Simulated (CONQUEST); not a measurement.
# Run report: GaCo, band-structure run

GaCo (P1, 2 atoms in the cell), computed with Kohn-Sham DFT of a periodic cell, LDA, PseudoDojo NC LDA, spin-polarised (CONQUEST 1.3).

The structure derives from an entry of the Crystallography Open Database. It belongs to a series of runs on one base structure; here: atoms moved at random by about 0.05 A.

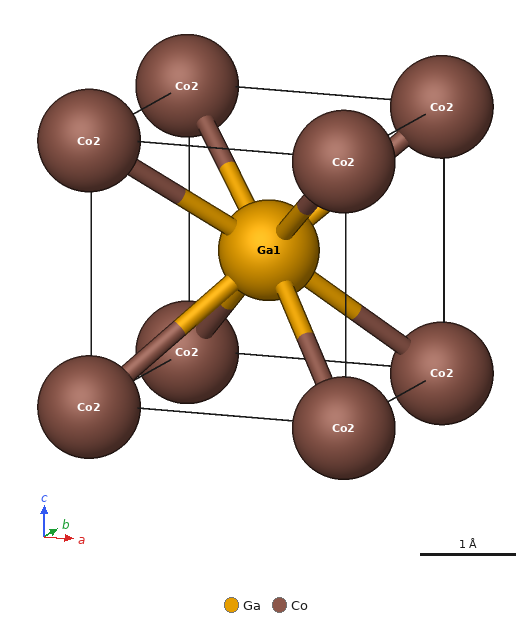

Figure 1. The structure (ball-and-stick view of the cell of the calculation, seen slightly off an axis; atoms are numbered from 1 in the order of the input).

The input:
```
IO.Title GaCo
IO.Coordinates coords.dat
IO.FractionalAtomicCoords F
IO.Iprint 2
IO.Iprint_init 1
General.NumberOfSpecies 2
General.PseudopotentialType hamann
AtomMove.TypeOfRun static
AtomMove.FullStress T
Grid.GridCutoff 100
DM.SolutionMethod diagon
Diag.MPMesh F
Diag.kT 0.00099223
minE.SCTolerance 1e-6
SC.MaxIters 100
Spin.SpinPolarised T
Spin.FixSpin F
SC.LinearMixingFactor 0.3
SC.MaxPulay 8
minE.SelfConsistent F
General.LoadRho T
Diag.KspaceLines T
Diag.NumKptLines 6
Diag.NumKpts 6
IO.writeDOS T
%block ChemicalSpeciesLabel
1 69.720 Ga
2 58.930 Co
%endblock
%block Ga
Atom.SpinNeUp 6.5000
Atom.SpinNeDn 6.5000
%endblock
%block Co
Atom.SpinNeUp 9.5000
Atom.SpinNeDn 7.5000
%endblock
%block Diag.KpointLines
0.000000 0.000000 0.000000
0.000000 0.500000 0.000000
0.000000 0.500000 0.000000
0.500000 0.500000 0.000000
0.500000 0.500000 0.000000
0.000000 0.000000 0.000000
0.000000 0.000000 0.000000
0.500000 0.500000 0.500000
0.500000 0.500000 0.500000
0.000000 0.500000 0.000000
0.500000 0.500000 0.000000
0.500000 0.500000 0.500000
%endblock
```

Hardware: 1 thread of Intel Xeon @ 2.50GHz (Skylake/Cascade Lake), 16 GiB of memory available, shared host.

Command:
```bash
Conquest (self-consistent run, then this one in the same folder)
```

Log:
```
Simulation cell dimensions:     5.4386 a0 x     5.4386 a0 x     5.4386 a0

      Atomic coordinates (a0)
         Atom         X         Y         Z  Species
            1    2.7098    2.8166    2.7770        1
            2    5.3965    5.4323    5.3778        2
    Using
        This calculation includes non-local pseudopotentials,
         with a maximum core radius of      7.96143864

    Job title: GaCo
    Job to be run: static calculation

    Ground state search:
      Support functions represented with PAO basis
      1:1 PAO to SF mapping
      Spin-polarised electrons; population difference free
      Solving for the K matrix using diagonalisation
      Using Fermi-Dirac smearing

    Integration grid size:     32 x   32 x   32

    Integration grid spacing:  0.170 a0 x 0.170 a0 x 0.170 a0

    Number of species:  2
    --------------------------------------------------------
    |   #  mass (au)  Charge (e)  SF Rad (a0)  NSF  Label  |
    --------------------------------------------------------
    |   1     69.720      13.000        8.158   14  Ga     |
    |   2     58.930      17.000        6.968   13  Co     |
    --------------------------------------------------------

    LibXC version:  6. 2. 2
    Using the LDA functional Slater exchange
    Using the LDA functional Perdew & Wang

           radial cut-off to be used is taken to be max PAO cut-off radius for this species:    7.961439

           greatest ang. mom. for making density from PAOs:  2

           radial cut-off to be used is taken to be max PAO cut-off radius for this species:    6.703416

           greatest ang. mom. for making density from PAOs:  2
    Minimum blocs/proc is      512. Maximum blocs/proc is      512
    set_atom_dens: In set_atomic_density, electrons (spin=1):      16.000000000000
    set_atom_dens: In set_atomic_density, electrons (spin=2):      14.000000000000
 matrix_size & matrix_size_padH =           27          27

    Screened ion int: energy:    -181.386736148050 Ha

          Harris-Foulkes Energy            :      -228.411393561324360 Ha
          GroundState Energy (E-(1/2)TS)   :      -228.411487570138320 Ha
          Free Energy (E-TS)               :      -228.411581578952251 Ha
          DFT Total Energy                 :      -227.450820675742278 Ha
          Total number of electrons        :        30.000014111423823
          Number of electrons spin up      :        15.000065315039421
          Number of electrons spin down    :        14.999948796384404
          Spin polarisation (NeUP - NeDN)  :         0.000116518655018
      | Number of electrons (u/d)=        15.000065       14.999949
      |* band energy as 2Tr[K.H] =       -33.527525915787749 Ha
      |  screened ion-ion energy =      -181.386736148049721 Ha
      |  Ha correction           =        -0.230431162254096 Ha
      |  XC correction           =       -13.266700335232814 Ha
      | GS Energy as E-(1/2)TS   =      -228.411487570138320 Ha
      | Free Energy as E-TS      =      -228.411581578952251 Ha
      |* Harris-Foulkes energy   =      -228.411393561324360 Ha
      |* DFT total energy        =      -227.450820675742278 Ha
      |  estimated accuracy      =        -0.960572885582081 Ha
    get_E_and_F: Change in energy during last step of electronic optimisation:  0.00000E+00

    BIBLIOGRAPHY: Please consider citing the following references in the conquest.bib file

    CONQUEST:         Bowler2002pt, Miyazaki2004, Nakata2020
    Basis:            Bowler2019
    DM:               Bowler:2006xr
    Pseudopotentials: Hamann2013, Bowler2019
    XC references from LibXC:
      P. A. M. Dirac.,  Math. Proc. Cambridge Philos. Soc. 26, 376 (1930)
```

File coords.dat:
```
    5.4386317867     0.0000000000     0.0000000000
    0.0000000000     5.4386317867     0.0000000000
    0.0000000000     0.0000000000     5.4386317867
2
  2.7097819718   2.8165858228   2.7770360925 1 T T T
  5.3964932676   5.4323447283   5.3778170060 2 T T T
```

Key numbers:

- outcome: converged
- space group (tolerance 0.01 Å): P1 (1)
- electrons treated: 30
- Fermi energy of the self-consistent step: −6.469 eV
- gap on the band path: 0.00 eV
- net moment of the cell: 0.00 μB
- wall time: 9 s
- peak memory: 0.35 GiB

Remarks:

Points of doubt noted for this run: small atomic basis.
